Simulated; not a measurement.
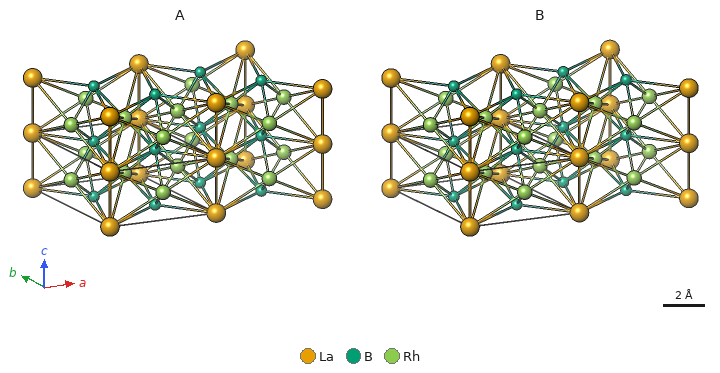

Two geometries of crystalline LaB2Rh3 (built on the LaB2Rh3-type type): one is the relaxed structure, the other was perturbed away from it. Style: ball-and-stick. Shown: the cell of the calculation, repeated 2 × 1 × 2 with one cell outlined, from a free direction.

Method: DFT PBE, scalar-relativistic, plane waves, PAW. (plane-wave cutoff 420 eV; k-point mesh 6 × 6 × 10; occupations gaussian; smearing width 0.05 eV; no spin polarisation)

Which one is perturbed?

Answer. Structure B is the perturbed one. The cell is strained by +3.0 % along a and none across it (volume +3.0 %), the atoms keeping their fractional coordinates. No relaxation follows. Energy change: +13.0 meV per atom. The pressure goes from 0.0 to −5.5 GPa. The principal stresses (compression positive) are −2.9 GPa along [1 2 0], −4.0 GPa along c, −9.6 GPa along a. The largest forces, 0.029 eV/Å, act on 2 B atoms of the calculation's cell. It is metallic before and after. Some distances before and after: B–La 3.170 → 3.170 to 3.242 Å, La–Rh 3.171 → 3.189 to 3.243 Å, B–Rh 2.243 → 2.243 to 2.268 Å. The space group (tolerance 0.01 Å) goes from P6/mmm (No. 191) to Cmmm (No. 65).

Wall times with 6 atoms in the input: PBE single point, 3.5 s; PBE cell relaxation, 8.7 s. They ran on 4 threads of Arm Neoverse V2. The times give a sense of scale, and aren't a controlled comparison. The hosts were shared, so the times are rough. The program was a development build.
